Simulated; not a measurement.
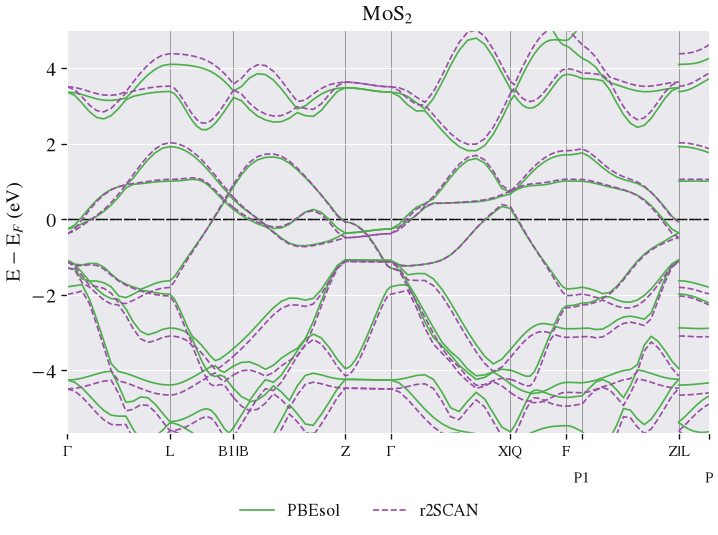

Band structures of MoS2, space group R-3m (No. 166), 3 atoms in the primitive cell (a = 3.171 Å, c = 18.345 Å (hexagonal axes)), by two methods on the same cell. Each is counted from its own Fermi level.

How do the methods compare?

Both give a metal. Levels within 1 eV of the Fermi level in either run differ by 0.05 eV on average and by 0.13 eV at most (between Z and Γ). Filled levels 1 to 5 eV under it lie 0.18 eV higher on average in PBEsol than in r2SCAN.

Settings. PBEsol: built-in PAW, no spin polarisation, no spin-orbit coupling, 10×10×10 k mesh, 420 eV cutoff, Fermi-Dirac smearing of 0.05 eV. r2SCAN: built-in PAW, no spin polarisation, no spin-orbit coupling, 10×10×10 k mesh, 500 eV cutoff, Fermi-Dirac smearing of 0.05 eV.

In reduced coordinates of the cell that was run, L is (0.5, 0, 0), B1 is (0.5, 0.182, −0.182), B is (0.818, 0.5, 0.182), Z is (0.5, 0.5, 0.5), X is (0.341, 0, −0.341), Q is (0.659, 0.341, 0), F is (0.5, 0.5, 0), P1 is (0.659, 0.659, 0.182) and P is (0.818, 0.341, 0.341). The cell is at 7 GPa in r2SCAN and 3 GPa in PBEsol. The cell's inner coordinates are idealised or old. Spin-orbit coupling is left out, which matters for Mo. The PAW data sets were made with another functional. The usual form of MoS2 is the layered 2H or 3R polytype.

Wall-clock times with 3 atoms in the input: PBEsol band structure, 8.6 s on one thread of Intel Xeon at 2.3 GHz; r2SCAN band structure, 19 s on 2 threads of Arm Neoverse N1. Launch command of the longer: `dft run input.yaml --threads 2 --pin off --max-ram 5632MiB --backend cpu --events-out ev --progress --plain --runs-dir out`. This isn't a like-for-like benchmark. The hosts were shared with other jobs. The program was a development build.
